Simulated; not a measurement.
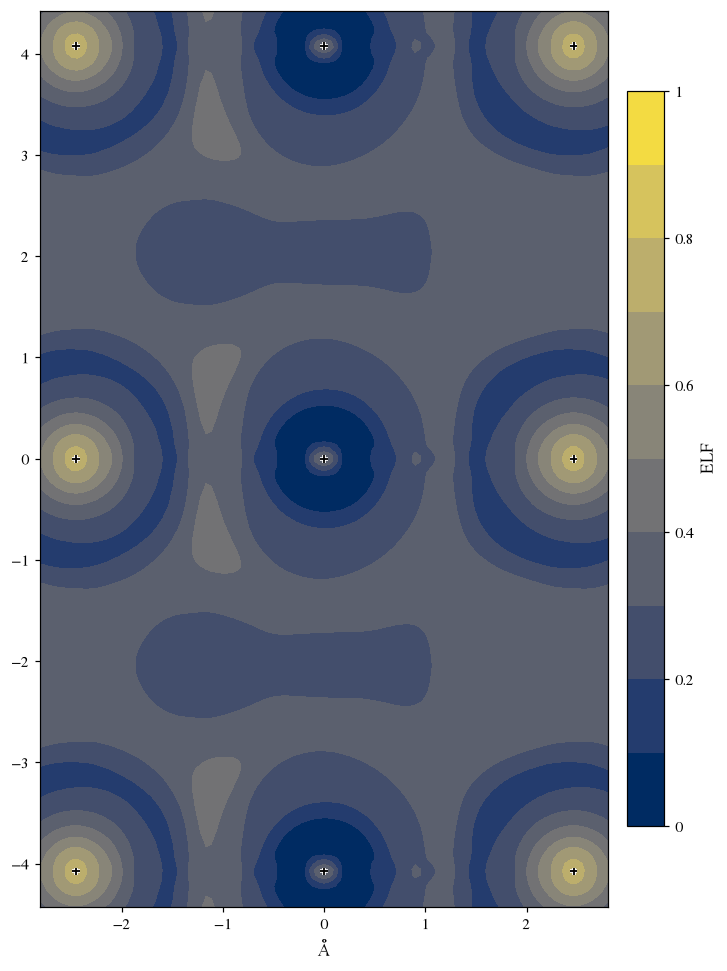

The ELF on a plane through atoms (crosses mark nuclei in the plane).

All numbers below come from an electronic-structure code, DFT PBE, scalar-relativistic, plane waves, PAW.

Candidates:
A. Al₄P₄C (cell charge +2, with a compensating background) (distorted or defective cell), a = 5.51 Å, b = 5.51 Å, c = 5.51 Å, α = 90.00°, β = 90.00°, γ = 90.00°. 
B. Ga₃Ni₂, a = 4.08 Å, b = 4.08 Å, c = 4.92 Å, α = 90.00°, β = 90.00°, γ = 120.00°. Space group P-3m1; computed without spin polarisation.
C. NaF, a = 4.70 Å, b = 4.70 Å, c = 4.70 Å, α = 90.00°, β = 90.00°, γ = 90.00°. Space group Fm-3m; a cell that goes back to a database of computed crystals (as listed there, or changed since), not necessarily the ambient phase.

Which system is this?

Answer. Candidate B: Ga₃Ni₂ on the (11̄0) plane of the conventional cell, which holds Ga and Ni. Ga–Ni (2.47 Å): the ELF is about 0.30 at the midpoint.

Timing: 3 timed runs behind this (inputs of 2 to 9 atoms) needed 1.9 to 57 s of wall time each, on 2 to 4 threads of Arm Neoverse V2 or Intel Xeon Platinum 8375C (Ice Lake). The hosts were shared, and the program was a development build.
